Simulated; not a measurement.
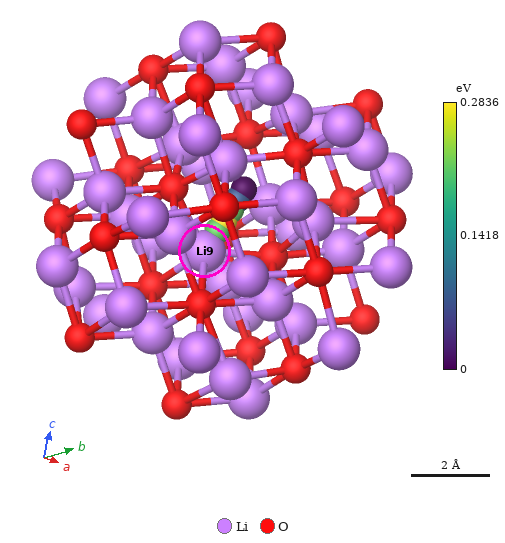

A search for the minimum-energy path of a defect cell of composition Li15O8 (cell charge −1) with a Li vacancy (23 atoms in the cell) by the nudged elastic band. Images are numbered from 0 (start) to 6 (end). The start is drawn whole; smaller spheres mark the moving atoms (Li) in the later images, joined by lines and coloured by the energy of the image relative to the start. The picture is a ball-and-stick view of the atoms within 5.2 Å of the middle of the path, seen slightly off an axis. The moving atom is ringed, with any periodic copies. Bonds to atoms that aren't drawn are left out.

These are results of DFT PBE, scalar-relativistic, plane waves, PAW, not measurements. Set-up: plane-wave cutoff 420 eV; k-point mesh 4 × 4 × 4; Gaussian smearing 0.05 eV; 5 movable images; no climbing image; force threshold 0.05 eV/Å; iteration limit 60.

**What moves, how far, and at what cost in energy?**

It is a vacancy jump: a nearby atom moves into the empty site and leaves its own site empty. A Li atom travels furthest, 1.90 Å from end to end, along [−1 1 1], on a straight line. At the highest image its nearest neighbour (O) is 1.76 Å away, against 1.93 Å at the start, and the surrounding atoms stand up to 0.06 Å off the mean of their end positions. The barrier is about 0.284 eV in both directions, with image 3 at the top; the ends have the same energy. The band converged in 4 iterations. The largest component of the band force went from 0.62 to 0.02 eV/Å. No image climbed, so unless symmetry puts the highest image on the saddle point, the true maximum along this path can be higher.

Limits of the set-up: the periodic images lie only 6.5 Å apart, so the values are limited by the cell's size; the cell is charged, on a uniform background, and energies carry no finite-size correction.

The PBE path search behind this (23 atoms in its input) took 5.6 min (wall time) on 4 threads of Arm Neoverse V1, with a peak memory of 2.3 GiB. Command: `dft run input.yaml --threads 4 --pin off --max-ram 9216MiB --backend cpu --events-out ev --progress --plain --runs-dir out`. The host was shared, so the time is rough. The program was a development build.
